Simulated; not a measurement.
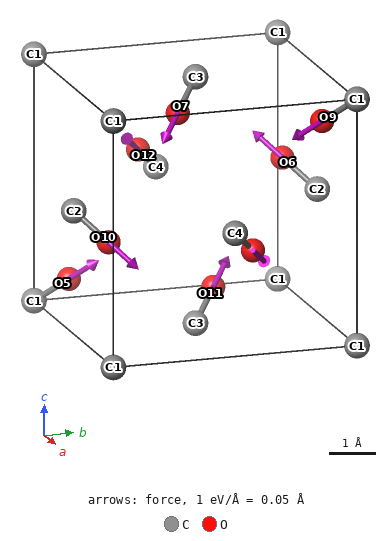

Starting geometry of a crystal of CO2 (set up in Pa-3) with the computed forces as purple arrows. Style: ball-and-stick. Shown: the cell of the calculation, slightly off an axis.

Computed with DFT, PBE, plane-wave PAW, default files, scalar-relativistic. Settings: plane-wave cutoff 420 eV; k-point mesh 4 × 4 × 4; occupations fermi dirac; smearing width 0.02 eV; no spin polarisation; atoms relaxed in a fixed cell; force threshold 0.02 eV/Å; at most 60 steps.

Q: Is this structure relaxed? If not, where do the atoms go?

A: It isn't relaxed: the largest force vector, on O atoms, is 18.25 eV/Å. The atoms end up moving mostly along the starting forces (cosine between the two patterns 1.00). The energy falls by 623 meV per atom in 1 accepted move (2 points after the start). Largest force component: 11 eV/Å at the start, 0.011 eV/Å at the end. 1 step only repeated the SCF at the same geometry. The largest moves, 0.12 Å, are those of O atoms. C stays in place. The cell doesn't change. Some distances before and after: C–O 1.051 → 1.168 Å. The space group stays Pa-3 (No. 205). The run took 13 s on 1 thread of Arm Neoverse V2 (shared host), peak memory 0.42 GiB.
